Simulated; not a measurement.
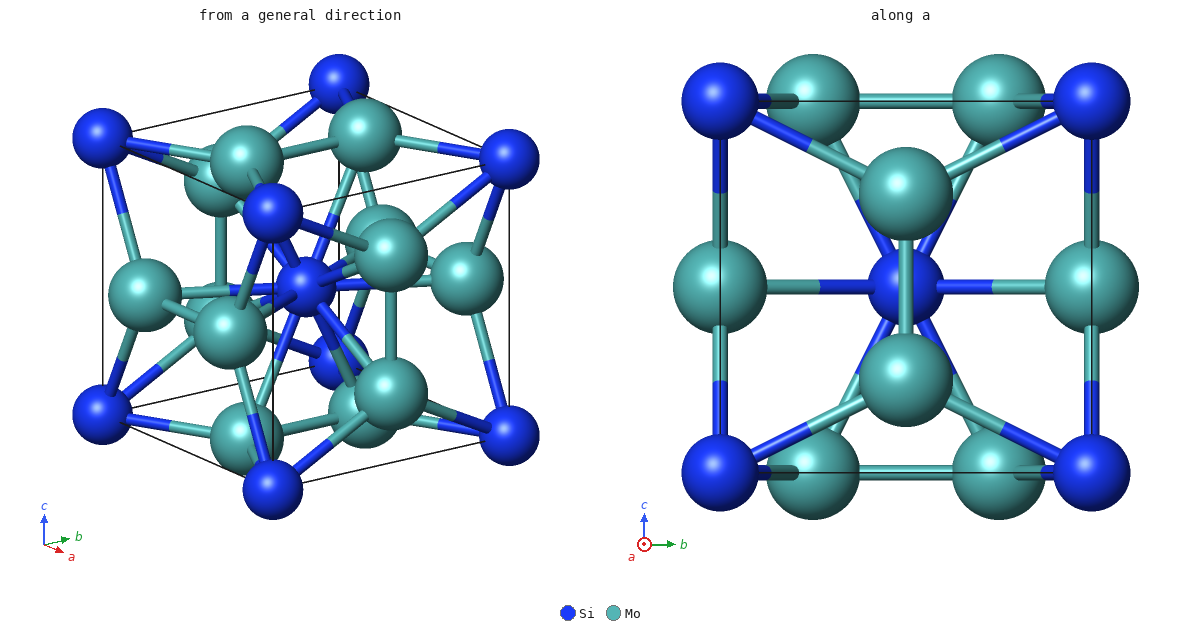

An orthographic ball-and-stick view of the structure, from a general direction and along the a axis. The parallelepiped is the conventional unit cell.

The composition is SiMo3.

**Which prototype does it follow?**

Cr₃Si (A15) type.

**What does the coordination shell of Si look like?**

Each Si has twelve Mo.

**Describe the connectivity.**

The bonds build a three-dimensional framework.

Provenance: a structure listed in the Materials Project. Earlier steps of the study may have refined or changed the cell and positions. It went into a calculation with the program.

A run of the PBE single point behind this took 2 s of wall time on 2 threads of Intel Xeon Platinum 8259CL (Skylake/Cascade Lake). Shared host; development build.
